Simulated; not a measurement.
**BaTiO₃: a changed input and its effect**

System: BaTiO₃ (P1, 5 atoms in the cell).
Method of run 1: DFT PBE, scalar-relativistic, plane waves, PAW, no spin polarisation.

The structure derives from an entry of the Crystallography Open Database. Text and figures count atoms from 1; the logs count them from 0 in places.

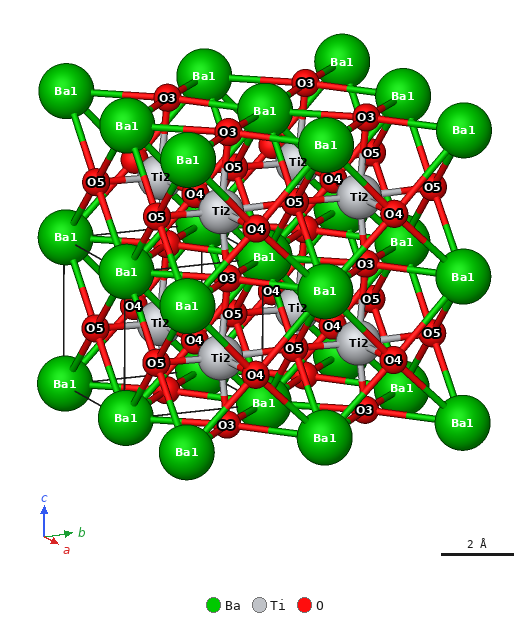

The structure as given in the input (ball-and-stick view of the cell of the calculation, repeated 2 × 2 × 2, seen slightly off an axis; atoms are numbered from 1 in the order of the input).

**The input, run 1**
```yaml
crystal:
  lattice:
    - [2.9687596066, 1.7023955384, 2.4480420703]
    - [-2.9517460714, 1.7130829842, 2.4197684042]
    - [0.0177623672, -3.4289715728, 2.4434056939]
  atoms:
    - { symbol: Ba, position: [0.0058728791, 0.0088898207, 0.008542231] }
    - { symbol: Ti, position: [0.4835132153, 0.4811222979, 0.4859443612] }
    - { symbol: O, position: [0.5161884933, 0.517256625, 0.0320089363] }
    - { symbol: O, position: [0.0105634428, 0.5040755814, 0.4899711743] }
    - { symbol: O, position: [0.5030619695, 0.0078556749, 0.5027332972] }
basis:
  ecutwfc: 420
kpoints:
  mp_grid: { grid: [9, 9, 9] }
hamiltonian:
  xc: pbe
scf:
  occupations: { method: gaussian, width: 0.02 }
output:
  forces: true
  stress: true
  eigenvalues: true
  populations: true
```

Command:
```bash
dft run input.yaml --threads 1 --pin off --max-ram 2560MiB --backend cpu --events-out ev --progress --plain --runs-dir out
```

Hardware: 1 thread of Arm Neoverse V2, 128 GiB of memory available, shared host.

**Output, shortened to warnings, some set-up lines, iterations and results (run 1)**
```
Basis set: ecut = 420 eV, 1409 PW (Γ), exchange–correlation on 60×60×60 points (8 copies of the dense FFT grid, shifted against one another)
Symmetry: 1 space group operations
k-points: 365 of 729 (time reversal used)
Initial density: superposition of atomic densities (neutral atoms: chi_scale 0, normalization atom), corrected by the library's trained network
[...]
SCF iter   1: F=—  HF=-10159.170596 eV  |F-HF|=—  |Δ(HF+E_count)|=         —  Δρ=1.78e-3  dr2=2.11e-3  ethr=1.77e-3  ⟨swp⟩=6.5  Hψ=46375  notcnv=0
SCF iter   2: F=—  HF=-10159.171007 eV  |F-HF|=—  |Δ(HF+E_count)|=   4.12e-4  Δρ=8.51e-4  dr2=5.30e-4  ethr=5.28e-6  ⟨swp⟩=2.0  Hψ=19067  notcnv=0  defer=106
SCF iter   3: F=—  HF=-10159.171179 eV  |F-HF|=—  |Δ(HF+E_count)|=   1.72e-4  Δρ=1.26e-4  dr2=1.95e-5  ethr=1.33e-6  ⟨swp⟩=2.3  Hψ=11317  notcnv=0  defer=106
SCF iter   4: F=—  HF=-10159.171187 eV  |F-HF|=—  |Δ(HF+E_count)|=   7.44e-6  Δρ=3.28e-5  dr2=4.98e-7  ethr=4.87e-8  ⟨swp⟩=2.4  Hψ=15489  notcnv=0  defer=106
SCF iter   5: F=-10159.171187 eV  HF=-10159.171187 eV  |F-HF|=3.16e-8  |Δ(HF+E_count)|=   3.43e-7  Δρ=8.58e-6  dr2=6.04e-8  ethr=1.24e-9  ⟨swp⟩=2.0  Hψ=15619  notcnv=0  …
SCF iter   6: F=-10159.171187 eV  HF=-10159.171187 eV  |F-HF|=1.40e-10  |Δ(HF+E_count)|=   5.25e-9  Δρ=3.33e-6  dr2=6.96e-9  ethr=1.51e-10  ⟨swp⟩=6.7  Hψ=43051  notcnv=0
SCF 1 converged in 6 iterations: F = -10159.171187 eV  dr2 = 6.96e-9
SCF converged after 6 iterations
Free energy (F): -10159.171187 eV
Harris-Foulkes:  -10159.171187 eV  (|F-HF|=1.40e-10)
Internal energy: -10159.171187 eV  (E = F + TS)
E sigma→0 (E₀):  -10159.171187 eV
Fermi energy:    9.343205 eV
--- Per-component energies (eV) ---
  E_band       = -217.767887
  E_kinetic    = 957.471741
  E_local      = -2298.867566  (includes V_loc(G=0)·N_el)
  E_nonlocal   = 203.160063
  E_hartree    = 884.381417
  E_xc         = -487.753812
  E_vxc        = -541.006254  (∫ρ·V_xc dr)
  E_paw        = -6743.106628  (= ΣΔE_a)
  E_vpaw       = -307.298140  (= ΣTr[D̂ρ^β])
  E_aug_tail   = 0.007382  (compensation charges beyond the density's cutoff)
  E_ewald      = -2674.463783
  E_smearing   = -0.000000  (= −TS)
  E_closure    = -0.000000  (closes the sum)
  Σ components = -10159.171187   (vs F -10159.171187, Δ=0.00e0)
--- Forces (eV/Å), atoms counted from 1 ---
  atom   1  Ba     0.05601663    -0.13725673    -0.32381096
  atom   2  Ti    -0.12792214     0.64490947    -1.05366213
  atom   3  O      0.08877464    -0.52698202    -0.13134866
  atom   4  O      0.73635691    -0.11706247     0.76604278
  atom   5  O     -0.75322756     0.13638986     0.74281368
  max |Σ_I F_I| component: 3.47e-5 eV/Å
--- Stress (GPa, compression-positive) ---
      -13.942171       0.743022      -0.628327
        0.743022     -13.317987      -0.621496
       -0.628327      -0.621496     -12.953356
  P = ⅓ Tr σ = -13.4045 GPa (-134.045 kbar)
--- Löwdin populations: 5 sites ---
  site symbol       q [e]
     0     Ba      8.2471
     1     Ti     10.7605
     2      O      6.8637
     3      O      6.8932
     4      O      6.8844
  spilling = 0.008774 (of n_electrons = 40.000000)
```

The input of run 2 differs as follows (lines with − go, lines with + come):
```diff
-  ecutwfc: 420
+  ecutwfc: "14.7 Ry"
+  algorithm: direct_min
-  populations: true
```

What does this change do to the results?

The free energy of run 2 is 4813.3 meV per atom higher, which comes mainly from the change of cutoff or grids; a solver setting shouldn't move a converged energy. The gap on the mesh goes from 1.98 to 2.06 eV. The pressure goes from −13.40 to −13.02 GPa. The largest force goes from 1.242 to 0.987 eV/Å. More plane waves can only lower the energy of a fixed Hamiltonian, so the higher cutoff gives the lower value. The plane waves at Γ go from 1409 to 461.

**Output, shortened to warnings, some set-up lines, iterations and results (run 2)**
```
Warning: basis.ecutwfc = 200.00368890801178 eV is below the records' recommended 420 eV, and the density's cutoff is lower with it unless basis.ecutrho_ratio is high enough to keep the records' density cutoff: compare with a run at a higher cutoff
Basis set: ecut = 200.00368890801178 eV, 461 PW (Γ), exchange–correlation on 40×40×40 points (8 copies of the dense FFT grid, shifted against one another)
Symmetry: 1 space group operations
k-points: 365 of 729 (time reversal used)
Initial density: superposition of atomic densities (neutral atoms: chi_scale 0, normalization atom), corrected by the library's trained network
[...]
SCF iter   1: F=—  HF=-10137.016196 eV  |F-HF|=—  |Δ(HF+E_count)|=         —  Δρ=1.28e-1  dr2=5.46e0  ethr=1.77e-3  ⟨swp⟩=7.9  Hψ=39493  notcnv=4
SCF iter   2: F=—  HF=-10138.533565 eV  |F-HF|=—  |Δ(HF+E_count)|=    1.52e0  Δρ=1.40e-1  dr2=1.26e1  ethr=1.77e-3  ⟨swp⟩=5.1  Hψ=34086  notcnv=0  defer=19
SCF iter   3: F=—  HF=-10135.115586 eV  |F-HF|=—  |Δ(HF+E_count)|=    3.42e0  Δρ=4.70e-3  dr2=2.92e-2  ethr=6.76e-5  ⟨swp⟩=3.7  Hψ=43943  notcnv=0  defer=63
SCF iter   4: F=—  HF=-10135.104513 eV  |F-HF|=—  |Δ(HF+E_count)|=   1.11e-2  Δρ=4.11e-4  dr2=1.63e-4  ethr=6.76e-5  ⟨swp⟩=4.4  Hψ=20895  notcnv=0  defer=131
SCF iter   5: F=—  HF=-10135.104469 eV  |F-HF|=—  |Δ(HF+E_count)|=   4.33e-5  Δρ=9.83e-5  dr2=1.06e-5  ethr=4.06e-7  ⟨swp⟩=3.3  Hψ=21338  notcnv=0  defer=31
SCF iter   6: F=—  HF=-10135.104466 eV  |F-HF|=—  |Δ(HF+E_count)|=   3.15e-6  Δρ=4.83e-5  dr2=1.78e-6  ethr=2.64e-8  ⟨swp⟩=3.0  Hψ=21530  notcnv=0  defer=9
SCF iter   7: F=—  HF=-10135.104466 eV  |F-HF|=—  |Δ(HF+E_count)|=   4.71e-7  Δρ=1.81e-5  dr2=3.97e-7  ethr=4.46e-9  ⟨swp⟩=3.0  Hψ=18999  notcnv=0  defer=1
SCF iter   8: F=-10135.104466 eV  HF=-10135.104466 eV  |F-HF|=1.36e-8  |Δ(HF+E_count)|=   9.50e-8  Δρ=4.81e-6  dr2=1.57e-8  ethr=9.94e-10  ⟨swp⟩=2.2  Hψ=16518  notcnv=0
SCF 1 converged in 8 iterations: F = -10135.104466 eV  dr2 = 1.57e-8
  Residual-converged pass: ⟨swp⟩=3.0  Hψ=19646  notcnv=0  max |occ|·‖R‖ = 6.4e-6 eV (tolerance 6.7e-6 eV)  dr2=2.21e-8  dr2_onsite=8.77e-10  max |Δocc| = 0.0e0
SCF converged after 8 iterations
Stability not checked: this state was not tested for a lower state beside it, because a direct minimisation reached the state, and no test of it is asked (direct_minimisation; see scf.lower_state_search)
Free energy (F): -10135.104466 eV
Harris-Foulkes:  -10135.104466 eV  (|F-HF|=1.36e-8)
Internal energy: -10135.104466 eV  (E = F + TS)
E sigma→0 (E₀):  -10135.104466 eV
Fermi energy:    9.447650 eV
--- Per-component energies (eV) ---
  E_band       = -232.473381
  E_kinetic    = 1005.171436
  E_local      = -2249.444577  (includes V_loc(G=0)·N_el)
  E_nonlocal   = 157.965966
  E_hartree    = 854.487397
  E_xc         = -503.408175
  E_vxc        = -561.300451  (∫ρ·V_xc dr)
  E_paw        = -6725.468685  (= ΣΔE_a)
  E_vpaw       = -293.900129  (= ΣTr[D̂ρ^β])
  E_aug_tail   = 0.055956  (compensation charges beyond the density's cutoff)
  E_ewald      = -2674.463783
  E_smearing   = -0.000000  (= −TS)
  E_closure    = -0.000000  (closes the sum)
  Σ components = -10135.104466   (vs F -10135.104466, Δ=0.00e0)
--- Forces (eV/Å), atoms counted from 1 ---
  atom   1  Ba     0.05883722    -0.11904734    -0.42098552
  atom   2  Ti    -0.23389225     0.26376007     0.11473355
  atom   3  O      0.10293589     0.48563743    -0.85257477
  atom   4  O      0.41975774    -0.45260226     0.62870078
  atom   5  O     -0.34887098    -0.17341195     0.53383573
  max |Σ_I F_I| component: 4.34e-3 eV/Å
--- Stress (GPa, compression-positive) ---
      -14.670915       0.681856      -0.616720
        0.681856     -11.434602      -2.603782
       -0.616720      -2.603782     -12.950374
  P = ⅓ Tr σ = -13.0186 GPa (-130.186 kbar)
```

**The two runs side by side**

```tsv
quantity	run 1	run 2
outcome	converged	converged
free energy per atom (eV)	−2031.8342	−2027.0209
gap on the mesh (eV)	1.98	2.06
pressure (GPa)	−13.40	−13.02
largest force (eV/Å)	1.242	0.987
SCF iterations	6	–
irreducible k-points	365	365
plane waves at Γ	1409	461
wall time (shared host)	75 s	89 s
```

For run 1: The cell is under a tension of 13.4 GPa at this level, so it is not at its volume of zero pressure. For run 2: These settings are looser than, or depart from, a standard set-up, so the numbers are not reference values for this system. Warnings: the cutoff is below the recommended one.
